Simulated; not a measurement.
# Single-point calculation of C10N (part 1 of 3)

C10N (slab, 11 atoms in the cell), computed with DFT PBE, scalar-relativistic, plane waves, PAW, PAW set soft_1, spin-polarised.

The structure derives from a Materials Project entry. Figures and captions count atoms from 1; the log counts them from 0 in places.

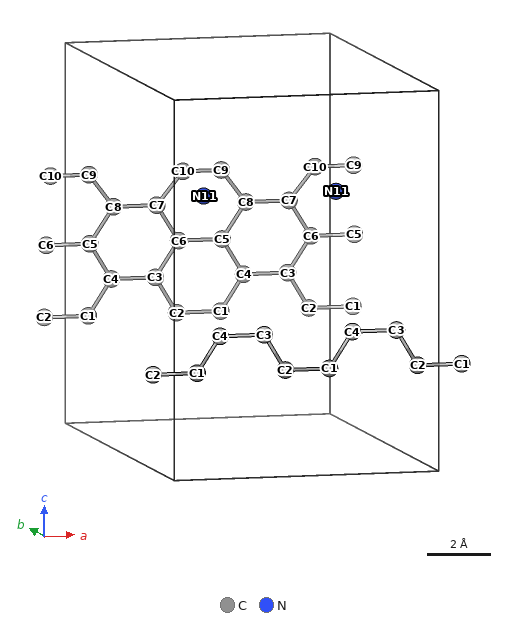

Figure 1. The structure (ball-and-stick view of the 2 × 1 repeat of the cell, with the vacuum cut short, seen slightly off an axis; neighbours outside the cell are drawn fainter; atoms are numbered from 1 in the order of the input). An atom can appear more than once, as a periodic image.

The input
```yaml
crystal:
  lattice:
    - [4.2718357703, 0.0, 0.0]
    - [-2.1359178851, 8.6110540208, 0.0]
    - [0.0, 0.0, 21.7788018017]
  atoms:
    - { symbol: C, position: [0.1564123854, 0.9794914374, 0.1836648332] }
    - { symbol: C, position: [0.823079052, 0.9794914374, 0.1836648332] }
    - { symbol: C, position: [0.6461581041, 0.9589828748, 0.2397038187] }
    - { symbol: C, position: [0.3128247707, 0.9589828748, 0.2397038187] }
    - { symbol: C, position: [0.1338042997, 0.9383829232, 0.2956575719] }
    - { symbol: C, position: [0.8045779685, 0.9383827251, 0.2956575751] }
    - { symbol: C, position: [0.6222261961, 0.9176688953, 0.3518722096] }
    - { symbol: C, position: [0.2954420885, 0.9176689045, 0.3518721269] }
    - { symbol: C, position: [0.0947394968, 0.8987958534, 0.403088809] }
    - { symbol: C, position: [0.8040524346, 0.8987951336, 0.4030892921] }
    - { symbol: "N", position: [0.3447394968, 1.1487958534, 0.4338526686], spin: 3.0 }
basis:
  ecutwfc: 420
kpoints:
  mp_grid: { grid: [7, 3, 1] }
hamiltonian:
  xc: pbe
  pseudopotentials: { kind: paw, paw: { folder: soft_1 } }
scf:
  occupations: { method: gaussian, width: 0.1 }
output:
  forces: true
  eigenvalues: true
  populations: true
magnetization:
  spin_polarized: true
efield:
  axis: 3
  dipole_correction: true
  ramp_width: 0.04
```

Run on 1 thread of Arm Neoverse V2, 24 GiB of memory available, shared host.

Launched with:
```bash
dft run input.yaml --threads 1 --pin off --max-ram 3072MiB --backend cpu --events-out ev --progress --plain --runs-dir out
```

The program's output
```
Engine: dft, aarch64-unknown-linux-gnu
Pseudopotentials: kind: paw
Pseudopotential: C, paw, valence charge 4, recommended cutoff 420 eV (normal), [file]
Pseudopotential: N, paw, valence charge 5, recommended cutoff 420 eV (normal), [file]
Functional definition: PBE
  parameter kappa = 0.804
  parameter beta = 0.06672455060314922
  exchange = pbe_x(kappa = kappa, mu = beta*pi^2/3)
  correlation = pbe_c(beta = beta)
Crystal: 11 atoms, lattice volume = 801.133 Å³
Basis set: ecut = 420 eV, 15631 PW (Γ), exchange–correlation on 60×120×300 points (8 copies of the dense FFT grid, shifted against one another)
Bands: 35, of which v1, the nominal top of the filled ones, is band 23 counted from 1 (22 counted from 0)
Symmetry: 1 space group operations
k-points: 11 of 21 (time reversal used)
Non-local potential: C, projectors of the file, l = 0: 2, l = 1: 2, l = 2: 1
Non-local potential: N, projectors of the file, l = 0: 2, l = 1: 2, l = 2: 1
PAW form: soft (Blöchl's): semilocal exchange-correlation on the pseudo side does not see the compensation charge
PAW one-centre angular grid: C, 110 points (default); XC on 64 Gauss nodes
PAW one-centre angular grid: N, 110 points (default); XC on 64 Gauss nodes
Starting moments: Σ|m| = 3 μB on 1 of 11 sites
Initial wavefunctions: pseudopotential atomic-orbital guess
Functional: x = pbe(κ = 0.804, μ = 0.2195149727645171), c = pbe(β = 0.06672455060314922)
```

Time and hardware: the PBE single point behind this (11 atoms in its input) took 3.2 min on one thread of Arm Neoverse V2. The machine was shared, and the program was a development build.
